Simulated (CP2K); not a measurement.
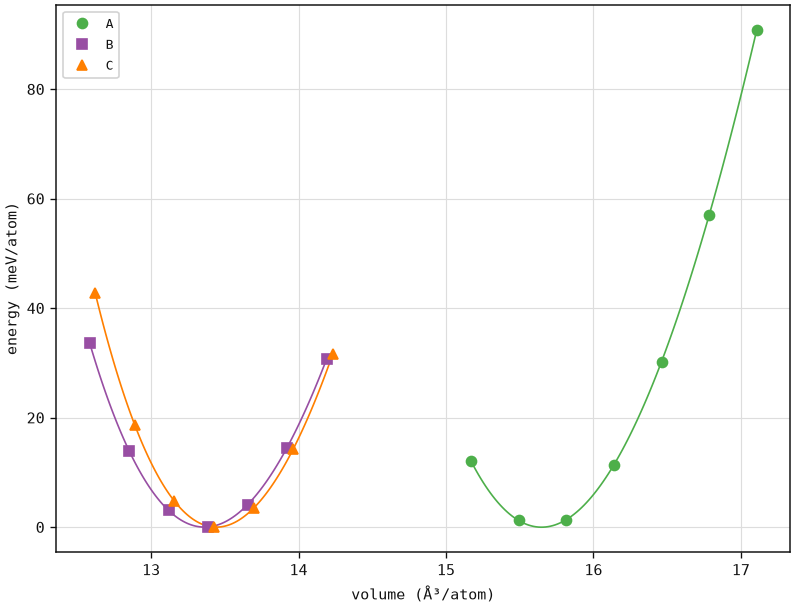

The plot gives the computed energy against volume, with one curve for each compound, for AlIr, AlRu and NbRu (all in space group Pm-3m (No. 221)). The labels are replaced by letters.

How it was computed, with CP2K 2026.2: DFT in Gaussian orbitals with a plane-wave density, no spin polarisation; energies at scaled volumes of the given cell, shape and fractions fixed, counted from the fit's minimum, third-order Birch-Murnaghan fit. Level: PBEsol.

| setting | value |
| --- | --- |
| occupations | Fermi–Dirac |
| smearing width | 0.05 eV |
| potentials | GTH PBE with UZH TZVP basis |
| density cutoff | 6123 eV |

Question: Which letter stands for which compound?

Answer: A: NbRu; B: AlRu; C: AlIr.

Cost: 3 timed runs behind this (PBEsol equation of state; inputs of 2 atoms) needed 7.5 to 8.8 min of wall time each, on one thread of Arm Neoverse V1 or Arm Neoverse V2. The hosts were shared with other jobs, which can slow a run.
